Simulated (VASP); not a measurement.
Optical-spectrum calculation, with input and output: PtTe₂ (part 1 of 4)

System: PtTe₂ (P-3m1, 3 atoms in the cell).
Method: Kohn-Sham DFT of a periodic cell, PBE, spin-orbit coupling, VASP PAW PBE potentials, recommended, no spin polarisation (VASP 6.6.1).

The structure derives from an entry of the Crystallography Open Database.

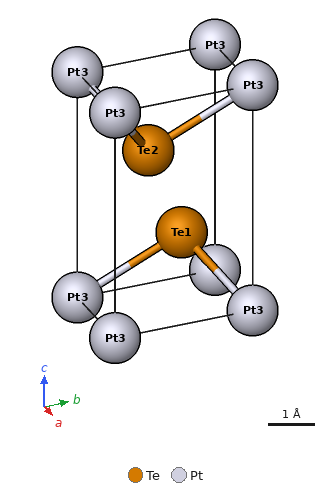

*The structure (ball-and-stick view of the cell of the calculation, seen slightly off an axis; atoms are numbered from 1 in the order of the input).*

### INCAR
```
SYSTEM = Te2Pt
PREC = Accurate ; ENCUT = 520
EDIFF = 1E-6 ; ISMEAR = 0
SIGMA = 0.05 ; LREAL = .FALSE.
LASPH = .TRUE. ; NELM = 80
ALGO = Normal ; ISIF = 2
LWAVE = .FALSE. ; LCHARG = .FALSE.
MAGMOM = 0 0 0 0 0 0 0 0 0 ; LORBIT = 11
LSORBIT = .TRUE. ; GGA_COMPAT = .FALSE.
LMAXMIX = 4 ; GGA = PE
LOPTICS = .TRUE. ; NBANDS = 86
NEDOS = 3000 ; CSHIFT = 0.05
KPAR = 4
```

### KPOINTS
```
Automatic mesh
0
G
  15 15 9
  0 0 0
```

### POSCAR
```
Te2Pt                                   
1.0
    4.0505954468     -0.0000000000     -0.0000000000
   -2.0252977233      3.5079185574      0.0000000000
   -0.0000000000      0.0000000000      5.0784466975
  Te              Pt            
     2     1
Direct
     0.3333333332999970    0.6666666667000030    0.2677311673139711
     0.6666666667000030    0.3333333332999970    0.7322688326860288
     0.0000000000000000    1.0000000000000000    1.0000000000000000
```

Hardware: 4 threads of Intel Xeon (Granite Rapids), 64 GiB of memory available, shared host.

Run as:
```bash
cat potpaw_PBE.64/Te/POTCAR potpaw_PBE.64/Pt/POTCAR > POTCAR
mpirun -np 4 vasp_ncl > vasp.out
```

### OSZICAR
```
N       E                     dE             d eps       ncg     rms          rms(c)
DAV:   1     0.111053342484E+03    0.11105E+03   -0.78086E+03 36292   0.442E+02
DAV:   2    -0.845368574306E+01   -0.11951E+03   -0.10739E+03 43334   0.117E+02
DAV:   3    -0.143539242489E+02   -0.59002E+01   -0.57988E+01 43810   0.249E+01
DAV:   4    -0.144155596683E+02   -0.61635E-01   -0.61607E-01 43200   0.261E+00
DAV:   5    -0.144166402829E+02   -0.10806E-02   -0.10806E-02 42836   0.361E-01    0.145E+01
DAV:   6    -0.141722760424E+02    0.24436E+00   -0.86351E-01 41020   0.517E+00    0.954E+00
DAV:   7    -0.140659348075E+02    0.10634E+00   -0.18634E-01 39430   0.276E+00    0.492E+00
DAV:   8    -0.140363259185E+02    0.29609E-01   -0.41175E-02 42064   0.949E-01    0.110E+00
DAV:   9    -0.140359182794E+02    0.40764E-03   -0.32408E-03 43188   0.233E-01    0.378E-01
DAV:  10    -0.140360048662E+02   -0.86587E-04   -0.30630E-04 43296   0.545E-02    0.115E-01
DAV:  11    -0.140360051268E+02   -0.26059E-06   -0.51172E-05 43008   0.263E-02    0.513E-02
DAV:  12    -0.140360036419E+02    0.14849E-05   -0.95283E-06 41992   0.124E-02    0.326E-02
DAV:  13    -0.140360072667E+02   -0.36248E-05   -0.26931E-06 40870   0.554E-03    0.104E-02
DAV:  14    -0.140360079352E+02   -0.66851E-06   -0.24594E-07 36548   0.168E-03
   1 F= -.14036008E+02 E0= -.14034720E+02  d E =-.257578E-02  mag=     0.0000     0.0000     0.0000
 imaginary and real dielectric function
```

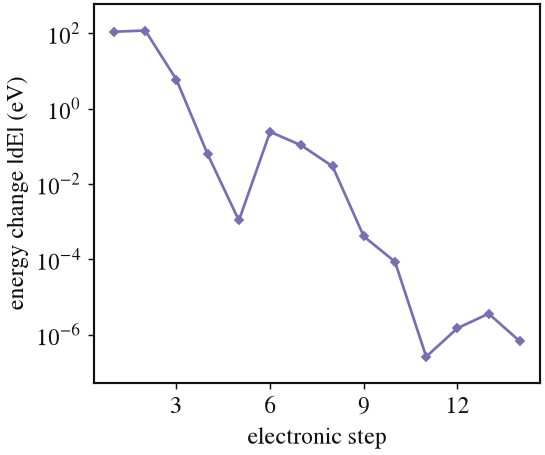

*Convergence of the self-consistent field: energy change |dE| against the electronic step.*

It takes 14 electronic steps. The density is held fixed in the first few steps, and dE rises again when its update begins.

### Parts of OUTCAR
```
SYSTEM = Te2Pt
   PREC = Accurate
   ENCUT = 520
   EDIFF = 1E-6
   ISMEAR = 0
   LREAL = .FALSE.
   LASPH = .TRUE.
   NELM = 80
   ISIF = 2
   LORBIT = 11
   LSORBIT = .TRUE.
   GGA = PE

 ion  position               nearest neighbor table
   1  0.333  0.667  0.268-   3 2.71   3 2.71   3 2.71   2 3.32   2 3.32   2 3.32   2 3.59   2 3.59
                             2 3.59
   2  0.667  0.333  0.732-   3 2.71   3 2.71   3 2.71   1 3.32   1 3.32   1 3.32   1 3.59   1 3.59
                             1 3.59
   3  0.000  0.000  0.000-   1 2.71   2 2.71   1 2.71   2 2.71   2 2.71   1 2.71

  LATTYP: Found a hexagonal cell.
 ALAT       =     4.0505954468
 C/A-ratio  =     1.2537531245

  Lattice vectors:

 A1 = (   4.0505954468,   0.0000000000,   0.0000000000)
 A2 = (  -2.0252977233,   3.5079185574,   0.0000000000)
 A3 = (   0.0000000000,   0.0000000000,   5.0784466975)

Analysis of symmetry for initial positions (statically):
=====================================================================
 Subroutine PRICEL returns:
 Original cell was already a primitive cell.

 Routine SETGRP: Setting up the symmetry group for a
 hexagonal supercell.

 Subroutine GETGRP returns: Found 12 space group operations
 (whereof 12 operations were pure point group operations)
 out of a pool of 24 trial point group operations.

The static configuration has the point symmetry D_3d.

Analysis of symmetry for dynamics (positions and initial velocities):
=====================================================================
 Subroutine PRICEL returns:
 Original cell was already a primitive cell.

 Routine SETGRP: Setting up the symmetry group for a
 hexagonal supercell.

 Subroutine GETGRP returns: Found 12 space group operations
 (whereof 12 operations were pure point group operations)
 out of a pool of 24 trial point group operations.

The dynamic configuration has the point symmetry D_3d.

Analysis of structural, dynamic, and magnetic symmetry:
=====================================================================
 Subroutine PRICEL returns:
 Original cell was already a primitive cell.

 Routine SETGRP: Setting up the symmetry group for a
 hexagonal supercell.

 Subroutine GETGRP returns: Found 12 space group operations
 (whereof 12 operations were pure point group operations)
 out of a pool of 24 trial point group operations.

The overall configuration has the point symmetry D_3d.

 Subroutine INISYM returns: Found 12 space group operations
 (whereof 12 operations are pure point group operations),
 and found     1 'primitive' translations

----------------------------------------------------------------------------------------

                                     Primitive cell

  volume of cell :      72.1605

  direct lattice vectors                    reciprocal lattice vectors
     4.050595447  0.000000000  0.000000000     0.246877283  0.142534666  0.000000000
    -2.025297723  3.507918557  0.000000000     0.000000000  0.285069332  0.000000000
     0.000000000  0.000000000  5.078446698     0.000000000  0.000000000  0.196910603

  length of vectors
     4.050595447  4.050595447  5.078446698     0.285069332  0.285069332  0.196910603

  position of ions in fractional coordinates (direct lattice)
     0.333333333  0.666666667  0.267731167
     0.666666667  0.333333333  0.732268833
     0.000000000  0.000000000  0.000000000

  ion indices of the primitive-cell ions
   primitive index   ion index
                 1           1
                 2           2
                 3           3

----------------------------------------------------------------------------------------

 KPOINTS: Automatic mesh

Automatic generation of k-mesh.
 Grid dimensions read from file:
 generate k-points for:   15   15    9

 Generating k-lattice:

  Cartesian coordinates                     Fractional coordinates (reciprocal lattice)
     0.016458486  0.009502311  0.000000000     0.066666667  0.000000000  0.000000000
     0.000000000  0.019004622  0.000000000     0.000000000  0.066666667  0.000000000
     0.000000000  0.000000000  0.021878956     0.000000000  0.000000000  0.111111111

  Length of vectors
     0.019004622  0.019004622  0.021878956

  Shift w.r.t. Gamma in fractional coordinates (k-lattice)
     0.000000000  0.000000000  0.000000000

 Subroutine IBZKPT returns following result:
 ===========================================

 Found    211 irreducible k-points:

 Following reciprocal coordinates:
            Coordinates               Weight
  0.000000  0.000000  0.000000      1.000000
  0.066667  0.000000  0.000000      6.000000
  0.133333  0.000000  0.000000      6.000000
  0.200000  0.000000  0.000000      6.000000
  0.266667  0.000000  0.000000      6.000000
  0.333333  0.000000  0.000000      6.000000
  0.400000  0.000000  0.000000      6.000000
  0.466667  0.000000  0.000000      6.000000
  0.066667  0.066667  0.000000      6.000000
  0.133333  0.066667  0.000000     12.000000
  0.200000  0.066667  0.000000     12.000000
  0.266667  0.066667  0.000000     12.000000
  0.333333  0.066667  0.000000     12.000000
  0.400000  0.066667  0.000000     12.000000
  0.466667  0.066667  0.000000      6.000000
  0.133333  0.133333  0.000000      6.000000
  0.200000  0.133333  0.000000     12.000000
  0.266667  0.133333  0.000000     12.000000
  0.333333  0.133333  0.000000     12.000000
  0.400000  0.133333  0.000000     12.000000
  0.200000  0.200000  0.000000      6.000000
  0.266667  0.200000  0.000000     12.000000
  0.333333  0.200000  0.000000     12.000000
  0.400000  0.200000  0.000000      6.000000
 [... further k-points ...]
   k-points           NKPTS =    211   k-points in BZ     NKDIM =    211   number of bands    NBANDS=     86
   number of dos      NEDOS =   3000   number of ions     NIONS =      3
   total plane-waves  NPLWV =  36000
   dimension x,y,z NGX =    30 NGY =   30 NGZ =   40
   dimension x,y,z NGXF=    60 NGYF=   60 NGZF=   80
   ions per type =               2   1
   NGX,Y,Z   is equivalent  to a cutoff of  12.31, 12.31, 13.09 a.u.
   NGXF,Y,Z  is equivalent  to a cutoff of  24.63, 24.63, 26.19 a.u.
 SYSTEM =  Te2Pt
   PREC   = accura    normal or accurate (medium, high low for compatibility)
   ISTART =      0    job   : 0-new  1-cont  2-samecut
   ICHARG =      2    charge: 1-file 2-atom 10-const
   ISPIN  =      1    spin polarized calculation?
   LNONCOLLINEAR =      T non collinear calculations
   LSORBIT =      T    spin-orbit coupling
   LASPH  =      T    aspherical Exc in radial PAW
   ENCUT  =  520.0 eV  38.22 Ry    6.18 a.u.   7.53  7.53  9.44*2*pi/ulx,y,z
   NELM   =     80;   NELMIN=  2; NELMDL= -5     # of ELM steps
   EDIFF  = 0.1E-05   stopping-criterion for ELM
   LREAL  =      F    real-space projection
   EDIFFG = 0.1E-04   stopping-criterion for IOM
   NSW    =      0    number of steps for IOM
   IBRION =     -1    ionic relax: 0-MD 1-quasi-New 2-CG
   NFREE  =      0    steps in history (QN), initial steepest desc. (CG)
   ISIF   =      2    stress and relaxation
   ISYM   =      2    0-nonsym 1-usesym 2-fastsym
   POTIM  = 0.5000    time-step for ionic-motion
   TEBEG  =    0.0;   TEEND  =   0.0 temperature during run
   PSTRESS=    0.0 pullay stress
   NELECT =      22.0000    total number of electrons
   NUPDOWN=      -1.0000    fix difference up-down
   EMIN   =  10.00;   EMAX   =-10.00  energy-range for DOS
   EFERMI =   0.00;   METHOD = LEGACY
   ISMEAR =     0;   SIGMA  =   0.05  broadening in eV -4-tet -1-fermi 0-gaus
   EFERMI_NEDOS =   21; number of points for ismear=-14 and -15
   IALGO  =     38    algorithm
   IMIX   =      4    mixing-type and parameters
     AMIX     =   0.40;   BMIX     =  1.00
     AMIX_MAG =   1.60;   BMIX_MAG =  1.00
  volume/ion in A,a.u.               =      24.05       162.32
  Fermi-wavevector in a.u.,A,eV,Ry     =   1.101833  2.082163 16.517977  1.214037
  Thomas-Fermi vector in A             =   2.238267
   LORBIT       =     11    0 simple, 1 ext, 2 COOP (PROOUT), +10 PAW based schemes
   GGA     = PE    functional components
   LHFCALC =     F    Hartree Fock is set to
   AEXX    =    0.0000 exact exchange contribution
   IVDW    =     0    specifies the selected vdW correction
   LEPSILON=     F    determine dielectric tensor
   LRPA    =     F    only Hartree local field effects (RPA)
 Gauss-broadening in eV      SIGMA  =   0.05
  energy-cutoff  :      520.00
  volume of cell :       72.16
 maximum number of plane-waves:      3930
 NGX is ok and might be reduce to    30
   NGX = 15   NGY = 15   NGZ = 19

 number of electron      21.9999996 magnetization       0.0000000      0.0000000      0.0000000

 number of electron      21.9999996 magnetization       0.0000000     -0.0000000      0.0000000

 number of electron      21.9999996 magnetization      -0.0000000     -0.0000000      0.0000000

 number of electron      21.9999996 magnetization      -0.0000000     -0.0000000     -0.0000000

 Free energy of the ion-electron system (eV)
  ---------------------------------------------------
  ext. energy  EPLUGINS =         0.00000000
  ---------------------------------------------------
  free energy    TOTEN  =       -14.03600794 eV

  energy without entropy =      -14.03343215  energy(sigma->0) =      -14.03472004

 E-fermi :   8.9283     XC(G=0): -10.6396     alpha+bet :-13.4072

 val. band max:        8.9262881613   @ k =  -0.0667   0.4000   0.1111
 cond. band min:       8.9292115700   @ k =   0.3333   0.2000   0.0000
 fundamental gap:      0.0029234087
 Fermi energy:         8.9283498156

 k-point     1 :       0.0000    0.0000    0.0000
  band No.  band energies     occupation
      1      -5.1991      1.00000
      2      -5.1991      1.00000
      3      -1.5473      1.00000
      4      -1.5473      1.00000
      5       2.1023      1.00000
      6       2.1023      1.00000
      7       2.9995      1.00000
      8       2.9995      1.00000
      9       3.2281      1.00000
     10       3.2281      1.00000
     11       4.9630      1.00000
     12       4.9630      1.00000
     13       5.3245      1.00000
     14       5.3245      1.00000
     15       6.4129      1.00000
     16       6.4129      1.00000
     17       7.8690      1.00000
     18       7.8690      1.00000
     19       8.8277      0.99779
     20       8.8277      0.99779
     21       9.6291      0.00000
     22       9.6291      0.00000
     23       9.7291      0.00000
     24       9.7291      0.00000
     25      10.6336      0.00000
     26      10.6336      0.00000
     27      11.4698      0.00000
     28      11.4698      0.00000
     29      13.1131      0.00000
     30      13.1131      0.00000
     31      14.5518      0.00000
     32      14.5518      0.00000
     33      15.0332      0.00000
     34      15.0332      0.00000

 k-point     2 :       0.0667    0.0000    0.0000
  band No.  band energies     occupation
      1      -5.1512      1.00000
      2      -5.1512      1.00000
      3      -1.5807      1.00000
      4      -1.5807      1.00000
      5       2.1575      1.00000
      6       2.1575      1.00000
      7       3.0328      1.00000
      8       3.0328      1.00000
      9       3.2653      1.00000
     10       3.2653      1.00000
     11       4.9331      1.00000
     12       4.9331      1.00000
     13       5.2938      1.00000
     14       5.2938      1.00000
     15       6.3446      1.00000
     16       6.3446      1.00000
     17       7.6444      1.00000
     18       7.6444      1.00000
     19       8.4536      1.00000
     20       8.4536      1.00000
     21       9.3932      0.00000
     22       9.3932      0.00000
     23       9.8636      0.00000
     24       9.8636      0.00000
     25      10.8611      0.00000
     26      10.8611      0.00000
     27      11.7794      0.00000
     28      11.7794      0.00000
     29      13.3738      0.00000
     30      13.3738      0.00000
     31      14.4969      0.00000
     32      14.4969      0.00000
     33      15.0229      0.00000
     34      15.0229      0.00000
```

The VASP run behind this (3 atoms in its input) took 7.9 min of wall time on 4 MPI ranks of Intel Xeon 6975P-C (Granite Rapids). The machine was shared with other jobs, which can slow a run.
